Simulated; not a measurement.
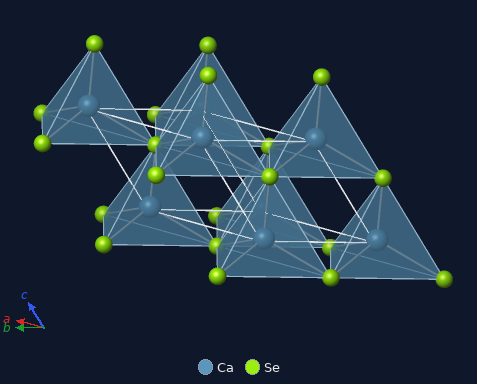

A polyhedral rendering, viewed from a general direction. The edges of the simulation cell are marked. Some neighbours outside the box are added.

Input file:
```yaml
crystal:
  lattice:
    - [0.291126, 3.349137, 3.646137]
    - [3.349137, 0.291126, 3.646137]
    - [3.335145, 3.335145, 0.305118]
  atoms:
    - { symbol: Ca, position: [-0.0201694242, -0.0201694242, 0.0349831511] }
    - { symbol: Se, position: [0.7701694242, 0.7701694242, 0.7150168489] }
basis:
  ecutwfc: 420
kpoints:
  mp_grid: { grid: [6, 6, 6] }
hamiltonian:
  xc: pbesol
scf:
  occupations: { method: gaussian, width: 0.02 }
output:
  forces: true
  stress: true
  eigenvalues: true
  populations: true
```

Electronic-structure method: unnamed code, DFT PBEsol, scalar-relativistic, plane waves, PAW. Parameters: a basis cut at 420 eV, k-point mesh 6×6×6, Gaussian smearing of 0.02 eV, no spin polarisation.

### Is the electronic structure metallic or gapped?

A semiconductor at this level, with a gap of 2.45 eV on the k-mesh (the true edges may lie between mesh points, so the gap can be somewhat smaller).

### What is the pressure at this volume?

The computed pressure is 0.7 GPa (compressed: it would expand). The stress isn't hydrostatic: its largest component is 4.4 GPa in size.

The cell started as a structure listed in the Materials Project. The cell was then strained or its atoms displaced on purpose. It went into a calculation with the program.

At this level of theory the cell isn't at rest (force components up to 1.3 eV/Å), so its distances can differ from those at equilibrium, the more so the softer the solid.

Time and hardware: the PBEsol single point behind this (2 atoms in its input) took 8 s (wall time) on one thread (processor not recorded). The program was a development build.
